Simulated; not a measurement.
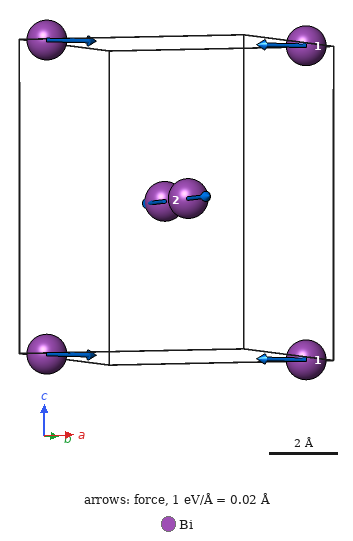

Starting geometry of a crystal of Bi (a generated structure, set up in P4_2/mnm) (coarse preliminary run) with the computed forces as blue arrows. A ball-and-stick model of the cell of the calculation, seen from a free direction.

Case: N → Bi on all its sites, cell and atoms relaxed.

Method: DFT PBE, scalar-relativistic, plane waves, PAW. (plane-wave cutoff 420 eV; k-point mesh 4 × 4 × 2; occupations gaussian; smearing width 0.1 eV; no spin polarisation; cell and atoms relaxed; force threshold 0.05 eV/Å; at most 60 steps)

What follows when this structure is relaxed?

It isn't relaxed: the largest force vector, on Bi atoms, is 80.95 eV/Å. The atoms end up moving mostly along the starting forces (cosine between the two patterns 1.00). The largest moves relative to the cell, 0.40 Å, are those of Bi atoms. The volume changes by +6.8 %, with a = b 7.159 → 7.541 Å (+5.3 %), c 9.323 → 8.976 Å (−3.7 %). Among the contacts that change: Bi–Bi 1.765 → 2.653 Å. The space group stays P4_2/mnm (No. 136). The energy falls by 40.528 eV per cell of the calculation in 5 accepted moves (6 points after the start). The largest force component goes from 57 to 0.048 eV/Å. The pressure goes from 31.89 to −0.05 GPa. At 1 point the geometry stayed and the basis and grid were re-selected for the new cell (energy shift of 1.4 meV per cell of the calculation at most each time). Cost: 86 s on 1 thread of Arm Neoverse V2 (shared host), peak memory 0.62 GiB.
